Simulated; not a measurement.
# Run report: MoTe2, geometry relaxation

The run: geometry relaxation of MoTe2 (6 atoms in the cell). Method and program: DFT PBE+D3(BJ), scalar-relativistic, plane waves, PAW, no spin polarisation.

The structure derives from a Materials Project entry.

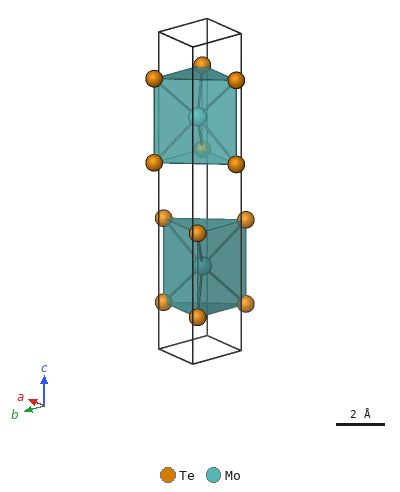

Figure 1. The input geometry (polyhedral view of the cell of the calculation, seen at an oblique angle; polyhedra are completed across the faces of the cell). An atom can appear more than once, as a periodic image.

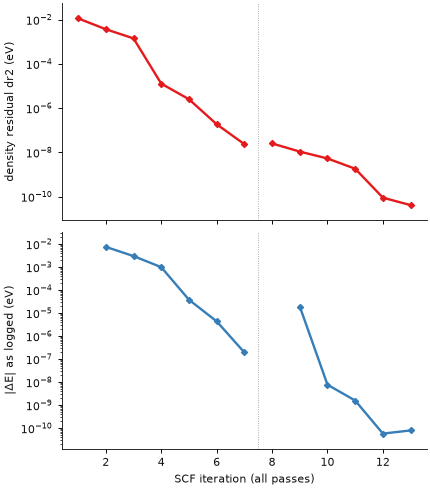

Figure 2. Convergence of the self-consistent field: density residual dr2 and size of the energy change against the SCF iteration. The dotted lines part the SCF passes of the relaxation: geometry steps, rejected trials and re-solves on a re-selected basis. The passes take 7 and 6 iterations.

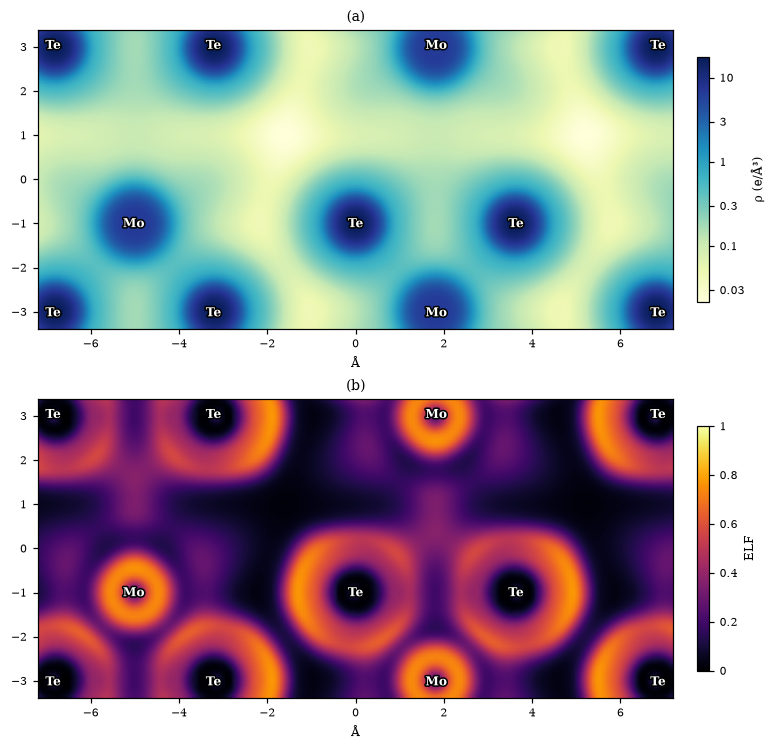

Figure 3. (a) valence electron density; (b) ELF on the (110) plane of the conventional cell. Atoms in the plane: Te and Mo. Te–Mo (2.72 Å): the density is about 0.45 e/Å³ at the midpoint; the ELF is about 0.55 at the midpoint. Away from the nuclei the density in this plane falls to 0.02 e/Å³ at its lowest. The strong features right at Mo lie inside the PAW spheres (semicore, d or f shells) and say nothing about bonding. In a PAW calculation such maps are meaningful between the atoms, not at the nuclei.

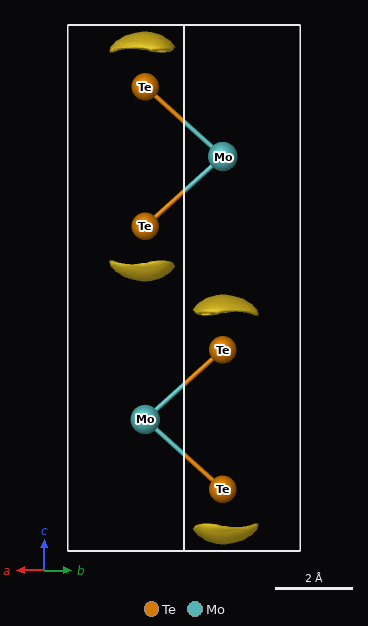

Figure 4. Isosurface of the ELF at 0.7 (yellow), seen along [110]. Only the valence region is drawn (cores and ρ < 0.01 e/Å³ removed). Sticks mark near contacts. The outline is the cell set on symmetry axes. Along the contacts the grid gives the following. Te–Mo (2.72 Å): the ELF is about 0.55 at the midpoint.

These pictures come from the run below.

**Input**
```yaml
crystal:
  lattice:
    - [3.4969713992, 0.0, 0.0]
    - [-1.7484856996, 3.028466068, 0.0]
    - [0.0, 0.0, 13.7021675325]
  atoms:
    - { symbol: Te, position: [0.3333333333, 0.6666666667, 0.1173720661] }
    - { symbol: Te, position: [0.6666666667, 0.3333333333, 0.6174164537] }
    - { symbol: Te, position: [0.6666666667, 0.3333333333, 0.8826279339] }
    - { symbol: Te, position: [0.3333333333, 0.6666666667, 0.3825835463] }
    - { symbol: Mo, position: [0.3333333333, 0.6666666667, 0.7500222449] }
    - { symbol: Mo, position: [0.6666666667, 0.3333333333, 0.2499777551] }
basis:
  ecutwfc: 420
kpoints:
  mp_grid: { grid: [12, 12, 2] }
hamiltonian:
  xc: pbe
  dispersion: d3bj
scf:
  occupations: { method: gaussian, width: 0.02 }
output:
  forces: true
  stress: true
  eigenvalues: true
  write_density: true
  write_potential: true
  elf: true
  volumetric_format: npy
relax:
  adjacent_minimum: "off"
  f_tol: 0.005
  max_steps: 80
  cell: { stress_tol: 0.05 }
```

Launched with:
```bash
dft run input.yaml --threads 4 --pin off --max-ram 10240MiB --backend cpu --events-out ev --progress --plain --runs-dir out
```

**Output**
```
Engine: dft, x86_64-unknown-linux-gnu
Pseudopotentials: kind: paw
Pseudopotential: Te, paw, valence charge 16, recommended cutoff 420 eV (normal), Te.paw
Pseudopotential: Mo, paw, valence charge 14, recommended cutoff 420 eV (normal), Mo.paw
Functional definition: PBE
  parameter kappa = 0.804
  parameter beta = 0.06672455060314922
  exchange = pbe_x(kappa = kappa, mu = beta*pi^2/3)
  correlation = pbe_c(beta = beta)
Crystal: 6 atoms, lattice volume = 145.112 Å³
Basis set: ecut = 420 eV, 2835 PW (Γ), exchange–correlation on 48×48×192 points (8 copies of the dense FFT grid, shifted against one another)
Bands: 56, of which v1, the nominal top of the filled ones, is band 46 counted from 1 (45 counted from 0)
Symmetry: 12 space group operations
Space group: P-3m1 (ITA 164), of the structure as read, at distance tolerance 5.3e-5 Å
k-points: 38 of 288
Non-local potential: Te, projectors of the file, l = 0: 2, l = 1: 2, l = 2: 2, l = 3: 2
Non-local potential: Mo, projectors of the file, l = 0: 3, l = 1: 2, l = 2: 2, l = 3: 1
PAW form: soft (Blöchl's): semilocal exchange-correlation on the pseudo side does not see the compensation charge
PAW one-centre angular grid: Te, 590 points (default); XC on 64 Gauss nodes
PAW one-centre angular grid: Mo, 590 points (default); XC on 64 Gauss nodes
Initial density: superposition of atomic densities (neutral atoms: chi_scale 0, normalization atom), corrected by the library's trained network
Initial wavefunctions: pseudopotential atomic-orbital guess
Functional: x = pbe(κ = 0.804, μ = 0.2195149727645171), c = pbe(β = 0.06672455060314922)
SCF iter   1: F=—  HF=-37836.626374 eV  |F-HF|=—  |Δ(HF+E_count)|=         —  Δρ=4.30e-3  dr2=1.15e-2  ethr=1.77e-3  ⟨swp⟩=7.6  Hψ=8281  notcnv=0
preconditioner: auto → Resta (q_TF=auto, 2.529 Å⁻¹)  ε∞=7.0  [insulator: Δε(μ)=0.659 eV  Ē_g=7.533 eV  σ=0.020 eV  W_gap=1.00  n_scr=52 (ndim 8)  ℏωp=18.5 eV  f_vac=0.012  D(μ)=0.00/eV (n_scr^D=0)  ε∞_Penn≈7.0]
SCF iter   2: F=—  HF=-37836.633977 eV  |F-HF|=—  |Δ(HF+E_count)|=   7.60e-3  Δρ=2.54e-3  dr2=3.71e-3  ethr=1.25e-5  ⟨swp⟩=2.0  Hψ=3449  notcnv=0  defer=96
SCF iter   3: F=—  HF=-37836.636996 eV  |F-HF|=—  |Δ(HF+E_count)|=   3.02e-3  Δρ=1.27e-3  dr2=1.43e-3  ethr=4.03e-6  ⟨swp⟩=2.0  Hψ=2743  notcnv=0  defer=96
SCF iter   4: F=—  HF=-37836.637993 eV  |F-HF|=—  |Δ(HF+E_count)|=   9.97e-4  Δρ=1.09e-4  dr2=1.29e-5  ethr=1.55e-6  ⟨swp⟩=2.0  Hψ=2696  notcnv=0  defer=96
SCF iter   5: F=—  HF=-37836.638031 eV  |F-HF|=—  |Δ(HF+E_count)|=   3.83e-5  Δρ=4.17e-5  dr2=2.54e-6  ethr=1.41e-8  ⟨swp⟩=2.4  Hψ=3444  notcnv=0  defer=96
SCF iter   6: F=—  HF=-37836.638035 eV  |F-HF|=—  |Δ(HF+E_count)|=   4.41e-6  Δρ=1.02e-5  dr2=1.88e-7  ethr=2.77e-9  ⟨swp⟩=2.0  Hψ=2709  notcnv=0  defer=96
SCF iter   7: F=-37836.638036 eV  HF=-37836.638036 eV  |F-HF|=9.68e-9  |Δ(HF+E_count)|=   1.97e-7  Δρ=3.33e-6  dr2=2.36e-8  ethr=1.09e-10  ⟨swp⟩=15.0  Hψ=14345  notcnv=0
SCF 1 converged in 7 iterations: F = -37836.638036 eV  dr2 = 2.36e-8
  greatest PAW one-centre occupation: 0.998 electrons in one spin orbital (limit 2), on the Mo atom at site 5 (counted from 0), in its partial waves of l = 0
relax step   1: F+E_penalty+E_count = -37836.63803567 eV  Δ(F+E_penalty+E_count) = +0.000e0 eV  max|allowed force component| = 1.358e-3 eV/Å  Δτ_max = 0.0000 Å  P = -0.014 GPa  Ω = 145.112 Å³  (7 SCF iters, dr2 threshold 1.00e-7 eV, accepted)
Initial density: handed on by an earlier stage of this run
Initial wavefunctions: pseudopotential atomic-orbital guess (no wavefunctions were taken with the density)
iter 1 solved again at ethr=1.09e-7 eV; its pass at ethr=3.10e-3 eV (dr2=1.00e-4 eV) is discarded
SCF iter   1: F=—  HF=-37836.638016 eV  |F-HF|=—  |Δ(HF+E_count)|=         —  Δρ=3.44e-6  dr2=2.54e-8  ethr=1.09e-7  ⟨swp⟩=4.0  Hψ=14293  notcnv=0
eigensolver tolerance schedule: the retry pair's looser diagonalisation over-reported the residual by 3938.28 of it (diagonalisation noise at 0.16 of the residual, at the tolerance the schedule requests for it); recorded, not acted on — ethr = c·dr2/N_el stays at c = 1.0e-1
preconditioner: auto → Resta (q_TF=auto, 2.529 Å⁻¹)  ε∞=7.0  [insulator: Δε(μ)=0.654 eV  Ē_g=7.529 eV  σ=0.020 eV  W_gap=1.00  n_scr=52 (ndim 8)  ℏωp=18.5 eV  f_vac=0.010  D(μ)=0.00/eV (n_scr^D=0)  ε∞_Penn≈7.0]
SCF iter   2: F=—  HF=-37836.638036 eV  |F-HF|=—  |Δ(HF+E_count)|=   1.94e-5  Δρ=2.26e-6  dr2=1.09e-8  ethr=2.76e-11  ⟨swp⟩=3.0  Hψ=4326  notcnv=0
SCF iter   3: F=—  HF=-37836.638036 eV  |F-HF|=—  |Δ(HF+E_count)|=   7.76e-9  Δρ=1.23e-6  dr2=5.32e-9  ethr=1.19e-11  ⟨swp⟩=2.0  Hψ=2662  notcnv=0
SCF iter   4: F=—  HF=-37836.638036 eV  |F-HF|=—  |Δ(HF+E_count)|=   1.59e-9  Δρ=7.15e-7  dr2=1.83e-9  ethr=5.78e-12  ⟨swp⟩=2.0  Hψ=2717  notcnv=0
SCF iter   5: F=—  HF=-37836.638036 eV  |F-HF|=—  |Δ(HF+E_count)|=  5.82e-11  Δρ=2.84e-7  dr2=8.99e-11  ethr=1.99e-12  ⟨swp⟩=2.0  Hψ=2267  notcnv=0
SCF iter   6: F=-37836.638036 eV  HF=-37836.638036 eV  |F-HF|=2.18e-11  |Δ(HF+E_count)|=  8.00e-11  Δρ=9.52e-8  dr2=4.14e-11  ethr=1.00e-12  ⟨swp⟩=6.2  Hψ=8878  notcnv=0
SCF 2 converged in 6 iterations: F = -37836.638036 eV  dr2 = 4.14e-11
relax step   2: F+E_penalty+E_count = -37836.63803568 eV  Δ(F+E_penalty+E_count) = -5.646e-9 eV  max|allowed force component| = 1.352e-3 eV/Å  Δτ_max = 0.0000 Å  P = -0.014 GPa  Ω = 145.112 Å³  stress off target by 1.56e-2 GPa  SCF on the basis re-selected at this cell (its energy is not comparable with the rows above)  (6 SCF iters)
basis re-selected at this cell: Δ(F+E_penalty+E_count) = -5.646e-9 eV, ΔP = +0.000 GPa vs the last step (what re-selecting the basis moved, of the pressure what is left beyond the Pulay correction that the steps carried, after the strain that the cell walked since its last selection, with what the two solves' SCF thresholds leave and, on support functions, any second-order correction that the steps lacked; it is no measure of the basis error at this ecutwfc). This SCF's stress stands 1.56e-2 GPa from its target on what of the cell is left free (relax.cell.stress_tol is 5.00e-2 GPa) and its largest allowed force component is 1.35e-3 eV/Å (relax.f_tol is 5.00e-3 eV/Å): within both
SCF converged after 6 iterations
Free energy (F): -37836.638036 eV
Harris-Foulkes:  -37836.638036 eV  (|F-HF|=2.18e-11)
Internal energy: -37836.638036 eV  (E = F + TS)
E sigma→0 (E₀):  -37836.638036 eV
Fermi energy:    13.412186 eV
--- Per-component energies (eV) ---
  E_band       = -1093.963214
  E_kinetic    = 1610.817282
  E_local      = -6945.508764  (includes V_loc(G=0)·N_el)
  E_nonlocal   = -952.612589
  E_hartree    = 3940.967431
  E_xc         = -866.717130
  E_vxc        = -878.251832  (∫ρ·V_xc dr)
  E_paw        = -25053.936469  (= ΣΔE_a)
  E_vpaw       = -1810.341721  (= ΣTr[D̂ρ^β])
  E_aug_tail   = -0.000579  (compensation charges beyond the density's cutoff)
  E_ewald      = -9566.323817
  E_disp       = -3.323399  (pairwise vdW)
  E_smearing   = -0.000000  (= −TS)
  E_closure    = -0.000000  (closes the sum)
  Σ components = -37836.638036   (vs F -37836.638036, Δ=0.00e0)
--- Forces (eV/Å), atoms counted from 1 ---
  atom   1  Te     0.00000000     0.00000000    -0.00072723
  atom   2  Te     0.00000000    -0.00000000    -0.00135158
  atom   3  Te    -0.00000000    -0.00000000     0.00072723
  atom   4  Te     0.00000000     0.00000000     0.00135158
  atom   5  Mo    -0.00000000     0.00000000    -0.00019543
  atom   6  Mo    -0.00000000    -0.00000000     0.00019543
  max |Σ_I F_I| component: 1.04e-17 eV/Å
--- Stress (GPa, compression-positive) ---
       -0.015555       0.000000      -0.000000
       -0.000000      -0.015555      -0.000000
       -0.000000      -0.000000      -0.009547
  P = ⅓ Tr σ = -0.0136 GPa (-0.136 kbar)
--- Band table (eV; the first three rows and the last of 38) ---
  k-point 0: bands = ["-47.7616", "-47.7616", "-23.6911", "-23.6911", "-23.6905", "-23.6905", "-23.6802", "-23.6802", "-23.6798", "-23.6798", "-23.6278", "-23.6278", "-23.6250", "-23.6250", "-23.6175", "-23.6175", "-23.6149", "-23.6149", "-23.6081", "-23.6061", "-23.5998", "-23.5978", "-21.9349", "-21.9349", "-21.7717", "-21.7717", "-21.7717", "-21.7717", "-0.1311", "0.3126", "0.6651", "1.3402", "6.9718", "8.5346", "9.7071", "11.2640", "11.2640", "11.2855", "11.2855", "11.9040", "12.0332", "12.0332", "12.0818", "12.0818", "12.9053", "13.0862", "15.9576", "15.9576", "16.1400", "16.1400", "16.1494", "16.1494", "16.4918", "16.4918", "18.9239", "19.3505"]
  k-point 1: bands = ["-47.7616", "-47.7616", "-23.6908", "-23.6908", "-23.6908", "-23.6908", "-23.6800", "-23.6800", "-23.6800", "-23.6800", "-23.6266", "-23.6266", "-23.6265", "-23.6265", "-23.6160", "-23.6160", "-23.6160", "-23.6160", "-23.6072", "-23.6072", "-23.5987", "-23.5987", "-21.9349", "-21.9349", "-21.7717", "-21.7717", "-21.7717", "-21.7717", "0.0198", "0.0204", "1.0676", "1.0682", "7.5452", "7.5462", "10.9478", "10.9486", "11.2744", "11.2744", "11.2745", "11.2745", "12.0577", "12.0577", "12.0578", "12.0578", "13.0383", "13.0396", "15.9972", "15.9972", "15.9975", "15.9975", "16.3710", "16.3710", "16.3712", "16.3712", "19.2203", "19.2204"]
  k-point 2: bands = ["-47.7609", "-47.7609", "-23.6905", "-23.6898", "-23.6894", "-23.6888", "-23.6813", "-23.6809", "-23.6787", "-23.6783", "-23.6284", "-23.6281", "-23.6256", "-23.6255", "-23.6194", "-23.6176", "-23.6169", "-23.6150", "-23.6072", "-23.6055", "-23.5989", "-23.5970", "-21.9300", "-21.9300", "-21.7817", "-21.7817", "-21.7736", "-21.7736", "-0.0302", "0.4116", "0.7419", "1.4052", "7.0843", "8.6407", "9.6657", "11.0355", "11.0715", "11.3417", "11.3720", "11.6776", "11.8958", "11.9372", "11.9546", "12.0494", "12.9720", "13.0526", "15.5954", "15.7102", "15.7494", "15.9054", "15.9155", "15.9894", "16.2626", "16.3042", "19.3749", "19.7804"]
  k-point 37: bands = ["-47.7503", "-47.7503", "-23.6954", "-23.6954", "-23.6728", "-23.6728", "-23.6673", "-23.6673", "-23.6667", "-23.6667", "-23.6460", "-23.6460", "-23.6348", "-23.6348", "-23.6223", "-23.6223", "-23.6221", "-23.6221", "-23.5991", "-23.5991", "-23.5852", "-23.5852", "-21.8914", "-21.8914", "-21.8551", "-21.8551", "-21.8494", "-21.8494", "2.5312", "2.5312", "2.7007", "2.7007", "8.1821", "8.1825", "8.3098", "8.3098", "8.9810", "8.9814", "9.2511", "9.2511", "10.3721", "10.3721", "10.9831", "10.9831", "12.8153", "12.8156", "14.0921", "14.0921", "14.5971", "14.5978", "15.4446", "15.4446", "16.6570", "16.6570", "18.0749", "18.0755"]
--- Relaxed structure (1 steps of the walk, 1 accepted, 1 SCFs on fresh bases) ---
  F+E_penalty+E_count = -37836.63803568 eV   max|allowed force component| = 1.352e-3 eV/Å   (the final SCF, on the basis selected at the relaxed cell)
  cell:  # Å, volume = 145.1122 Å³
    - [3.4969713991914473, 0.0, 0.0]
    - [-1.7484856995957236, 3.0284660680074067, 0.0]
    - [0.0, 0.0, 13.7021675325]
  atoms:
    - { symbol: Te, position: [0.33333333333333326, 0.6666666666666665, 0.1173720661] }
    - { symbol: Te, position: [0.6666666666666666, 0.33333333333333326, 0.6174164537] }
    - { symbol: Te, position: [0.6666666666666666, 0.33333333333333326, 0.8826279339000002] }
    - { symbol: Te, position: [0.33333333333333326, 0.6666666666666665, 0.3825835463] }
    - { symbol: Mo, position: [0.33333333333333326, 0.6666666666666665, 0.7500222449] }
    - { symbol: Mo, position: [0.6666666666666666, 0.33333333333333326, 0.2499777551] }
```

**Trajectory as extended XYZ (Å, eV, eV/Å), 2 frames, from step=1 to step=2**
```
6
Lattice="3.4970 0.0000 0.0000 -1.7485 3.0285 0.0000 0.0000 0.0000 13.7022" Properties=species:S:1:pos:R:3:forces:R:3 step=1 energy=-37836.63804 pressure_GPa=-0.01
Te    0.0000    2.0190    1.6083    0.0000   0.0000  -0.0007
Te    1.7485    1.0095    8.4599    0.0000   0.0000  -0.0014
Te    1.7485    1.0095   12.0939    0.0000   0.0000   0.0007
Te    0.0000    2.0190    5.2422    0.0000   0.0000   0.0014
Mo    0.0000    2.0190   10.2769    0.0000   0.0000  -0.0002
Mo    1.7485    1.0095    3.4252    0.0000   0.0000   0.0002
6
Lattice="3.4970 0.0000 0.0000 -1.7485 3.0285 0.0000 0.0000 0.0000 13.7022" Properties=species:S:1:pos:R:3:forces:R:3 step=2 energy=-37836.63804 pressure_GPa=-0.01
Te    0.0000    2.0190    1.6083    0.0000   0.0000  -0.0007
Te    1.7485    1.0095    8.4599    0.0000   0.0000  -0.0014
Te    1.7485    1.0095   12.0939    0.0000   0.0000   0.0007
Te    0.0000    2.0190    5.2422    0.0000   0.0000   0.0014
Mo    0.0000    2.0190   10.2769    0.0000   0.0000  -0.0002
Mo    1.7485    1.0095    3.4252    0.0000   0.0000   0.0002
```

**Summary**

```tsv
quantity	value
outcome	converged
space group (tolerance 0.01 Å)	P6₃/mmc (194)
electrons treated	92
free energy	−37836.6380 eV
Fermi energy	13.412 eV
gap on the k-point mesh	0.65 eV
pressure	−0.01 GPa
final volume	145.11 Å³
largest force (length of the vector) at the end	0.001 eV/Å
final cell	a = 3.497 Å, b = 3.497 Å, c = 13.702 Å, α = 90.00°, β = 90.00°, γ = 120.00°
hardware	4 threads of Oxide Virtual Turin-like (Zen 5), 32 GiB of memory available, shared host
wall time	9.4 s (CPU time 34 s)
peak memory	0.69 GiB
```
